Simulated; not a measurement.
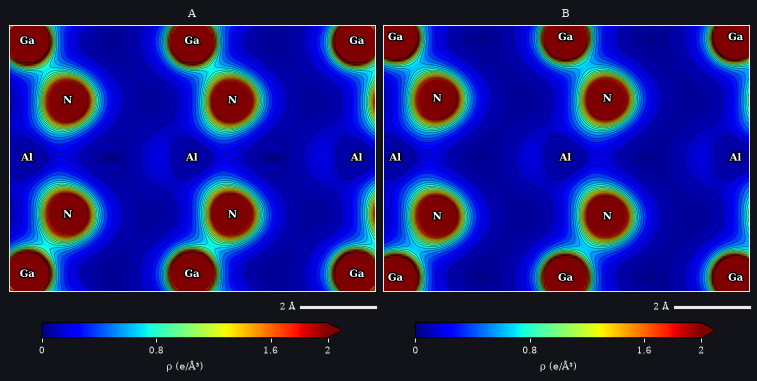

AlGa3N4. The valence electron density of two cells that differ in size, on the (101̄) plane of each (indices in the axes of the calculation cell), at one length scale and on one colour scale; one has 11.1 and the other 12.3 Å³ an atom.

Space group P-43m; a cell that goes back to a database of computed crystals (as listed there, or changed since), not necessarily the ambient phase.

Level of theory: DFT PBEsol, scalar-relativistic, plane waves, PAW.

The larger cell:

```
Al Ga N
1.0
     4.61184    0.00000    0.00000
     0.00000    4.61184    0.00000
     0.00000    0.00000    4.61184
Al Ga N
1 3 4
Direct
  0.00000 0.00000 0.00000
  0.50000 0.50000 0.00000
  0.50000 0.00000 0.50000
  0.00000 0.50000 0.50000
  0.75503 0.75503 0.24497
  0.75503 0.24497 0.75503
  0.24497 0.75503 0.75503
  0.24497 0.24497 0.24497
```

The smaller cell: a = 4.468 Å, b = 4.468 Å, c = 4.468 Å, α = 90.00°, β = 90.00°, γ = 90.00°.

Q: Which panel shows the smaller cell, and what does the compression change?

A: Panel A is the smaller cell, by 9 % in volume. From the larger cell to the smaller, the shortest Ga–N contact goes from 2.01 to 1.95 Å, and the density at its midpoint from 0.66 to 0.74 e/Å³; Al–N goes from 1.96 to 1.90 Å, and the density at its midpoint from 0.62 to 0.69 e/Å³; the pressure goes from −15 to 0.0 GPa; the Kohn–Sham gap goes from 1.6 eV to 2.3 eV.

Wall-clock times with 8 atoms in the input: PBEsol relaxation, 3.1 s; PBEsol single point, 37 s. They ran on 2 threads of Intel Xeon 6975P-C (Granite Rapids). Launch command: `dft run input.yaml --threads 2 --pin off --max-ram 5120MiB --backend cpu --events-out ev --progress --plain --runs-dir out`. Each time covers all that its run computed. The hosts were shared, so the times are rough. The program was a development build.
